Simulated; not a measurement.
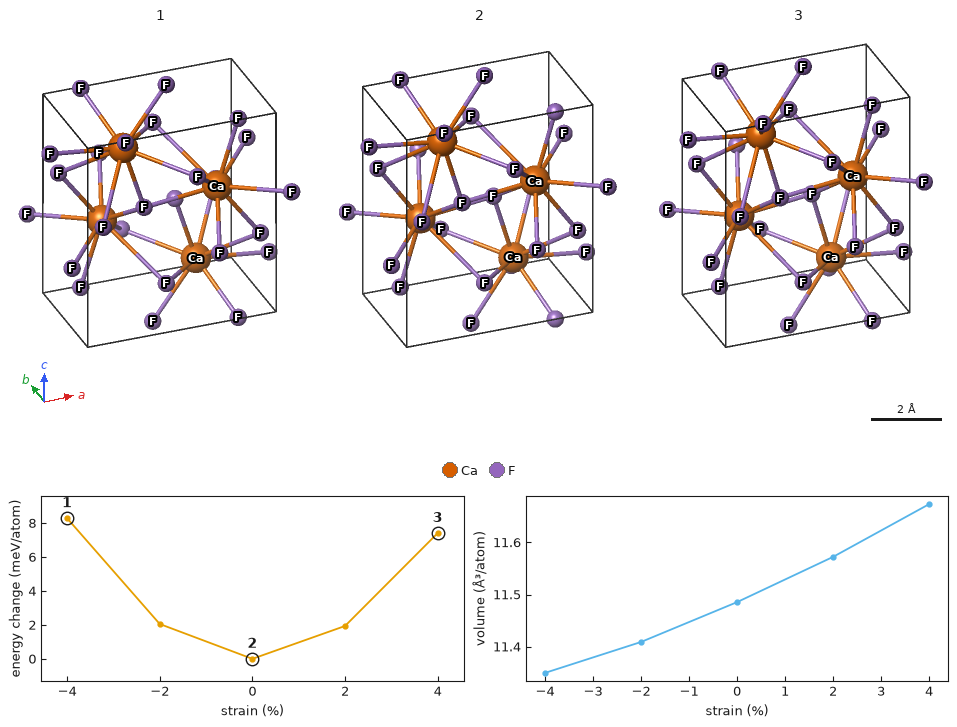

Members of a series of calculations on crystalline CaF2 (set up in Pnma), marked on the first curve. Style: ball-and-stick. Shown: the cell of the calculation, from a free direction.

Level of theory: DFT LDA, scalar-relativistic, plane waves, PAW. Settings: plane-wave cutoff 420 eV; k-point mesh 4 × 8 × 4; occupations gaussian; smearing width 0.02 eV; no spin polarisation.

Which kind of strain is it, and how does the structure respond?

Answer. Uniaxial strain along c; a, b and atoms relaxed. 1 (strain −4.0 %): energy change 8.3 meV/atom, volume 11.35 Å³ per atom. 2 (strain 0.0 %): energy change 0.0 meV/atom, volume 11.49 Å³ per atom. 3 (strain 4.0 %): energy change 7.4 meV/atom, volume 11.67 Å³ per atom. The rest compares 1 with 3. Cell: a 5.864 → 5.730 Å (−2.3 %), b 3.539 → 3.439 Å (−2.8 %), c 6.563 → 7.109 Å (+8.3 %). Volume +2.9 %. Near-neighbour distances before and after: Ca–F 2.265 → 2.373 Å, Ca–F 2.191 → 2.294 Å, Ca–F 2.429 → 2.340 Å.

Wall-clock times with 12 atoms in the input, where recorded: LDA single point, 7.7 s; LDA cell relaxation (4 runs), 56 to 65 s each. They ran on 2 threads of virtual AMD Turin (Zen 5). The times give a sense of scale, and aren't a controlled comparison. The hosts were shared, so the times are rough. The program was a development build.
